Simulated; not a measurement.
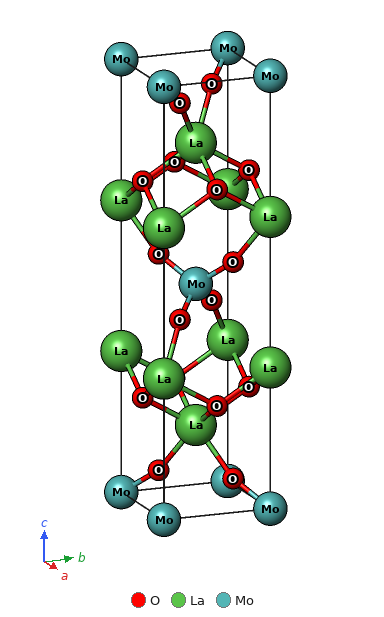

Ball-and-stick representation of a periodic structure, projected slightly off an axis. The edges of the conventional unit cell are marked. Cell: a = 4.13 Å, b = 4.13 Å, c = 16.14 Å, α = 90.00°, β = 90.00°, γ = 90.00°.

The structure is a structure as deposited in the Crystallography Open Database, scaled to 102.8 % of the listed volume; no relaxation was done. It was run through an electronic-structure code as a DFT input.

Q: Describe the arrangement of the atoms.

A: The stoichiometry is La₂MoO₆. The structure has I-42m (No. 121) symmetry and a body-centred tetragonal lattice. With Z = 2, the cell contains 4 La, 2 Mo, 12 O. The coordination shell of La holds six O in a distorted trigonal prismatic arrangement at about 2.3 to 2.4 Å. Mo is coordinated by four O in a tetrahedral arrangement at about 1.8 Å. O takes two kinds of site: 8i with one La and one Mo (about 2.3 Å to La, 1.8 Å to Mo); 4d with four La in a distorted tetrahedral arrangement at about 2.4 Å. The bonds build a three-dimensional framework.

The numbers come from an electronic-structure code, DFT, PAW plane waves, PBE, using E_cut = 420 eV, k-points about 0.26 Å⁻¹ apart, Fermi-Dirac smearing of 0.02 eV, no spin polarisation.

Q: What does the calculation say: metal or gapped?

A: A semiconductor at this level, with a gap of 2.94 eV on the k-mesh.

Q: What does a Bader analysis give?

A: La +2.09 e; Mo +2.60 e; O -1.32 to -1.03 e.

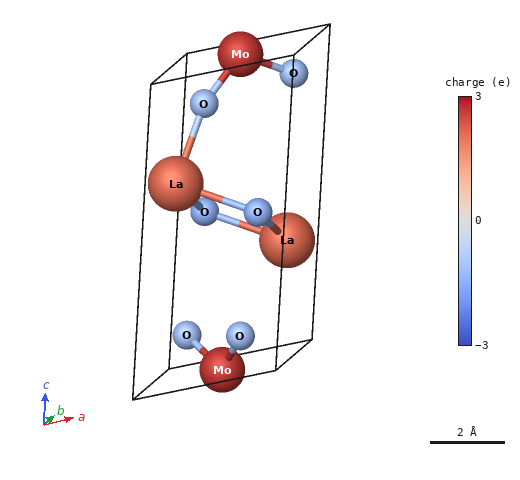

The atoms coloured by those charges. The run's cell of 9 atoms is drawn, so axes and origin can differ from the first picture.

Q: Are forces and stress small enough to call this relaxed?

A: No. The largest force is 1.60 eV/Å, on La. The pressure is 11.0 GPa, so the cell would expand.

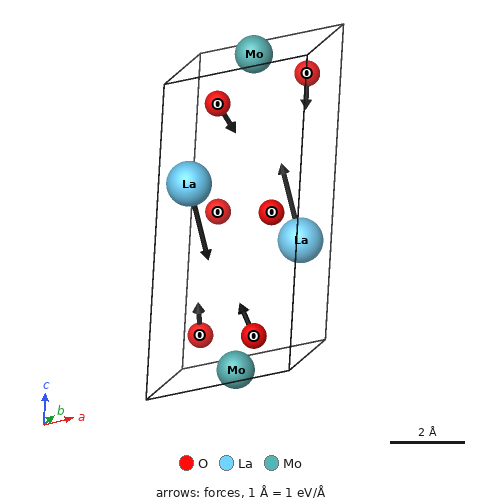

The forces as arrows. The run's cell of 9 atoms is drawn, so axes and origin can differ from the first picture.

Run time: the run behind this (9 atoms in its input) took 79 s of wall time on one thread (processor not recorded). The program was a development build.
